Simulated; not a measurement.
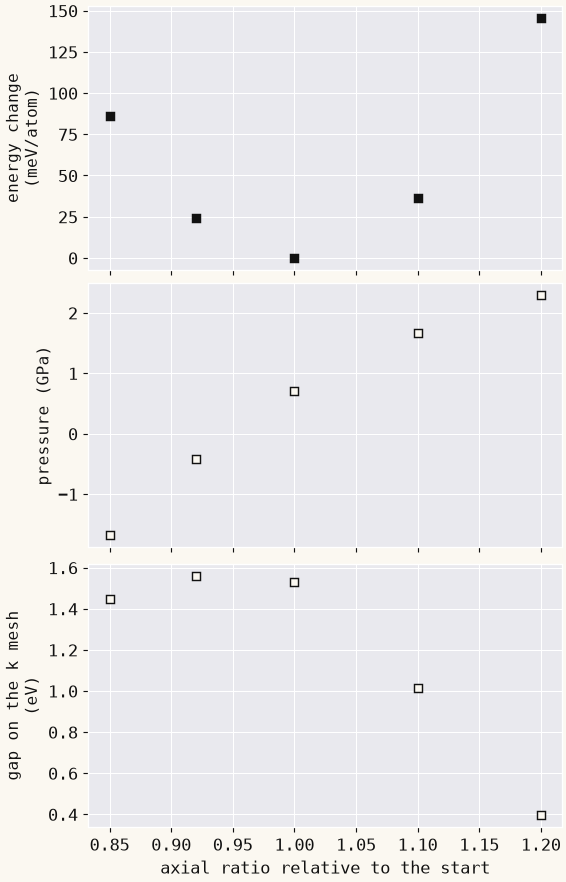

Caption: Energy change, pressure and gap on the k mesh against relative axial ratio for HfS₂, space group P-3m1 (No. 164).

The energy change is 86 meV/atom at relative axial ratio 0.85 and 146 meV/atom at 1.20; the lowest computed point is at relative axial ratio 1.00 (0 meV/atom). The pressure rises from −1.683 GPa at relative axial ratio 0.85 to 2.286 GPa at 1.20, and changes sign near 0.95. The gap on the k mesh stays open and runs from 1.447 eV at relative axial ratio 0.85 to 0.394 eV at 1.20, with its largest value, 1.561 eV, at 0.92.

Method: deformation of a crystal at fixed volume, lengths along the axis scaled against those across it, fractional coordinates fixed, by plane-wave density functional theory with PAW datasets, free energies less that of the undisturbed cell, pressure positive in compression; scalar-relativistic. Level: r2SCAN, no spin polarisation.

```
       setting                              value
   wave cutoff                             500 eV
        k mesh                              9×9×6
   occupations                           Gaussian
smearing width                            0.05 eV
       k shift             (0, 0, 0) (mesh steps)
         start                           as given
          path                              axial
axis direction  (0, 0, 1) (Cartesian unit vector)
```

Starting cell:
```yaml
crystal:
  lattice:
    - [3.63966, 0.00000, 0.00000]
    - [-1.81983, 3.15204, 0.00000]
    - [0.00000, 0.00000, 6.05556]
  atoms:
    - { symbol: Hf, position: [0.00000, 0.00000, 0.00000] }
    - { symbol: S, position: [0.66667, 0.33333, 0.76395] }
    - { symbol: S, position: [0.33333, 0.66667, 0.23605] }
```

Caveats: odd k mesh can miss points on the zone edge; reference crystal is not relaxed; the atomic fractions, and in a volume scan the shape, are frozen while scaling, which makes layered, chain and framework solids too stiff.

Cost: 5 of the runs behind this (r2SCAN single point; inputs of 3 atoms) needed 13 to 17 s of wall time each (median 14 s), on one thread (processor not recorded). The program was a development build.
